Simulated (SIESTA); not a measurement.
**Energy of HgS along an even scaling of the cell**

System: HgS (F-43m, 2 atoms in the cell).
Method: Kohn-Sham DFT of a periodic cell, AM05, PseudoDojo 0.4 standard, converted to PSML, no spin polarisation (SIESTA 5.4.2).

The 7 runs differ only in the geometry, by an even scaling of the cell at fixed fractional positions. The structure derives from an entry of the Crystallography Open Database.

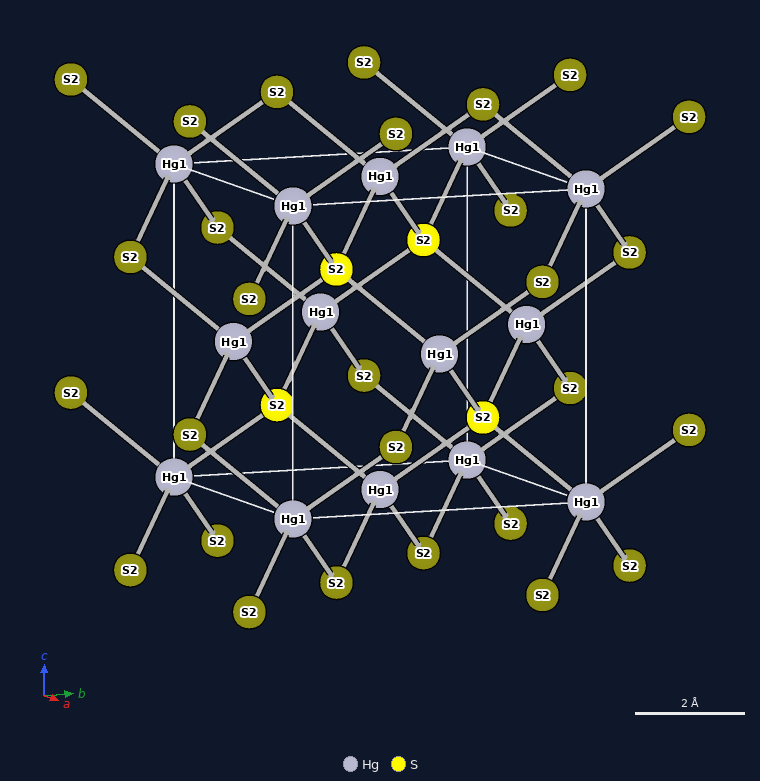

Figure 1. The structure of run 4 (ball-and-stick view of the cell 4 times as large as that of the calculation, set on its symmetry axes, seen slightly off an axis; neighbours outside the cell are drawn fainter; atoms are numbered from 1 in the order of the input). An atom can appear more than once, as a periodic image.

**Input of run 4**
```
SystemName                      Metacinnabar
SystemLabel                     HgS
NumberOfSpecies                 2
NumberOfAtoms                   2
%block ChemicalSpeciesLabel
  1  80 Hg
  2  16 S
%endblock ChemicalSpeciesLabel

LatticeConstant                 1.0 Ang
%block LatticeVectors
     0.0000000000     2.9258500000     2.9258500000
     2.9258500000     0.0000000000     2.9258500000
     2.9258500000     2.9258500000     0.0000000000
%endblock LatticeVectors
AtomicCoordinatesFormat         Fractional
%block AtomicCoordinatesAndAtomicSpecies
     0.0000000000     0.0000000000     0.0000000000  1  Hg
     0.7500000000     0.7500000000     0.7500000000  2  S
%endblock AtomicCoordinatesAndAtomicSpecies

%block kgrid.MonkhorstPack
    8   0   0  0.0
    0   8   0  0.0
    0   0   8  0.0
%endblock kgrid.MonkhorstPack
XC.Functional                   GGA
XC.Authors                      AM05
PAO.BasisSize                   DZP
PAO.EnergyShift                 0.003 Ry
Mesh.Cutoff                     800 Ry
OccupationFunction              FD
ElectronicTemperature           0.05 eV
MaxSCFIterations                120
SCF.MustConverge                false
SCF.Mixer.Method                Pulay
SCF.Mixer.Weight                0.25
SCF.Mixer.History               8
SCF.DM.Tolerance                5.0e-05
SCF.H.Tolerance                 1.0e-03 eV
WriteForces                     true
Charge.Mulliken                 end
%block PAO.Basis
  Hg 5
  n=5 0 2
    2.588 0.000
  n=6 0 2
    5.681 0.000
  n=5 1 2
    3.064 0.000
  n=6 1 1
    5.681
  n=5 2 2
    4.967 0.000
%endblock PAO.Basis
```

Command:
```bash
siesta < HgS.fdf > HgS.out 2>&1
```

Lattice vectors (Å) and fractional positions of run 4:
```
   0.000000    2.925850    2.925850
   2.925850    0.000000    2.925850
   2.925850    2.925850    0.000000
Hg  0.000000  0.000000  0.000000
S   0.750000  0.750000  0.750000
```

Run 5 differs from it as follows:
```diff
-     0.0000000000     2.9258500000     2.9258500000
-     2.9258500000     0.0000000000     2.9258500000
-     2.9258500000     2.9258500000     0.0000000000
+     0.0000000000     2.9452270548     2.9452270548
+     2.9452270548     0.0000000000     2.9452270548
+     2.9452270548     2.9452270548     0.0000000000
```

**Results, with one run withheld**

| run | volume per atom (Å³) | free energy per atom, from the lowest run given (meV) | pressure (GPa) |
| --- | --- | --- | --- |
| 1 | 23.544 | 48.80 | 7.33 |
| 2 | 24.045 | 28.96 | 5.38 |
| 3 | 24.546 | 14.81 | 3.73 |
| 4 | 25.047 | 5.50 | 2.23 |
| 5 | 25.548 | ? | ? |
| 6 | 26.049 | 0.00 | −0.33 |
| 7 | 26.550 | 2.82 | −1.45 |

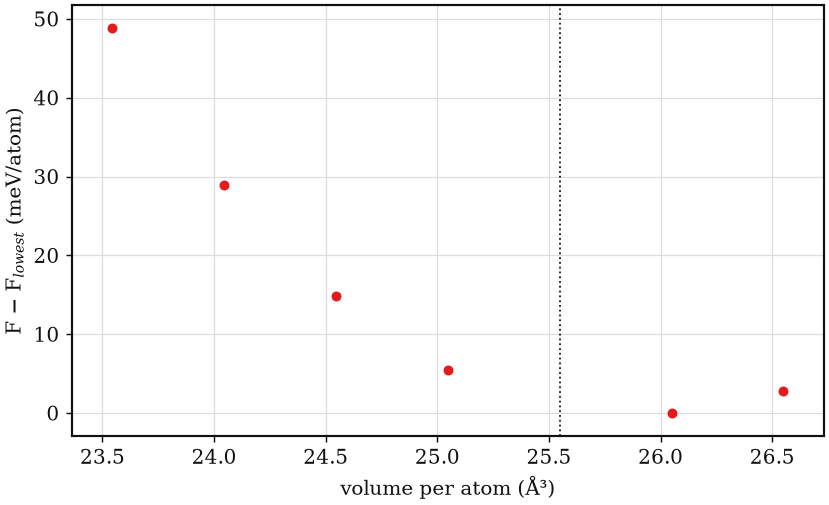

Figure 2. Free energy per atom of the runs given; the dotted line marks run 5.

Estimate the energy of run 5 from the others.

A cubic polynomial in V^(−2/3) (the Birch–Murnaghan form), fitted to the 6 runs given, misses them by at most 0.05 meV per atom. With x = V^(−2/3) − 0.11719 Å⁻², it reads F = 7.3189 + 5099.4 x + 8.7512e+05 x² + 2.4266e+06 x³ (meV per atom). At run 5 it gives 0.76 meV per atom, and the run itself gives 0.73. The slope of the fit gives a pressure −dF/dV of 0.86 GPa there, and the run prints 0.85 GPa. The fit has its minimum at 25.898 Å³ per atom, where V d²F/dV² gives 61.3 GPa: the bulk modulus at this level, since symmetry fixes the shape and the positions.

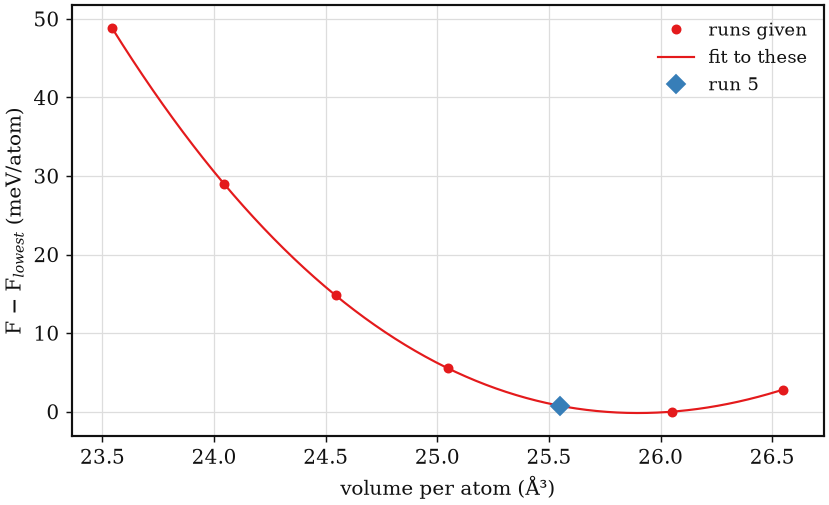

Figure 3. The fit and the withheld run.

**Some lines of the output (run 5)**
```
[...]
outcell: Cell volume (Ang**3)        :     51.0959
stepf: Fermi-Dirac step function
siesta: Etot    =     -4807.790826
siesta: FreeEng =     -4807.794717
        iscf     Eharris(eV)        E_KS(eV)     FreeEng(eV)     dDmax    Ef(eV) dHmax(eV)
siesta: E_KS(eV) =            -4827.8752
siesta: E_KS - E_eggbox =     -4827.8752
siesta: Etot    =     -4827.875155
siesta: FreeEng =     -4827.875791
siesta:         Fermi =      -3.307377
siesta: Cell volume =         51.095934 Ang**3
    Orbital volume contribution        =           1.057107 eV
```

Notes on the run: xc_check: WARNING: Pseudopotential generated with GGA PBEsol functional. Points of doubt noted for this run: mulliken charges of long orbitals; valence orbitals made in semicore potential. Spin–orbit coupling is left out, which matters for Hg. With a small basis of atomic orbitals these values can differ much from converged plane-wave results.

Time and hardware: 7 timed runs behind this (AM05 single point; inputs of 2 atoms) took 18 to 22 s of wall time each (median 20 s), on one thread of Arm Neoverse V2. The hosts were shared with other jobs.
